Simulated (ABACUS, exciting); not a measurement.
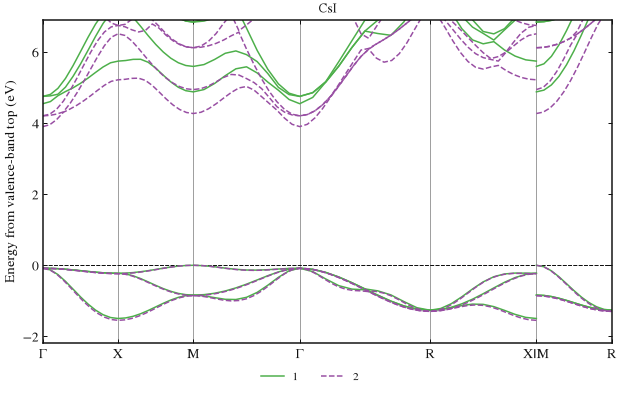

Band structures of CsCl-type CsI, space group Pm-3m, 2 atoms in the cell (cubic a = 4.567 Å), by two methods on the same cell. Each is counted from its own valence-band top.

### Which curve is which? The methods: r2SCAN (ABACUS), PBE (exciting).

1 is r2SCAN (ABACUS); 2 is PBE (exciting). r2SCAN (ABACUS) gives a gap of 4.55 eV along the path and PBE (exciting) gives a gap of 3.90 eV along the path.

Settings. r2SCAN (ABACUS): SG15 ONCV 1.2 PBE, no spin polarisation, no spin-orbit coupling, 1116 eV cutoff, Fermi-Dirac smearing of 0.05 eV (ABACUS 3.10.1). PBE (exciting): all-electron LAPW+lo, shipped species files, valence relativity iora*, no spin polarisation, no spin-orbit coupling, 6×6×6 k mesh, Fermi-Dirac smearing of 0.05 eV (exciting).

The two runs differ in program as well. Spin-orbit coupling is left out, which matters for Cs and I. LDA, GGA and most meta-GGA functionals understate gaps. r2SCAN (ABACUS): the density is read from an earlier self-consistent run, whose mesh may be coarse. r2SCAN (ABACUS): the potentials were made for another functional.

Wall times with 2 atoms in the input: ABACUS, 1.7 min on 4 MPI ranks of Intel Xeon Platinum 8375C (Ice Lake). The hosts were shared with other jobs, which can slow a run.
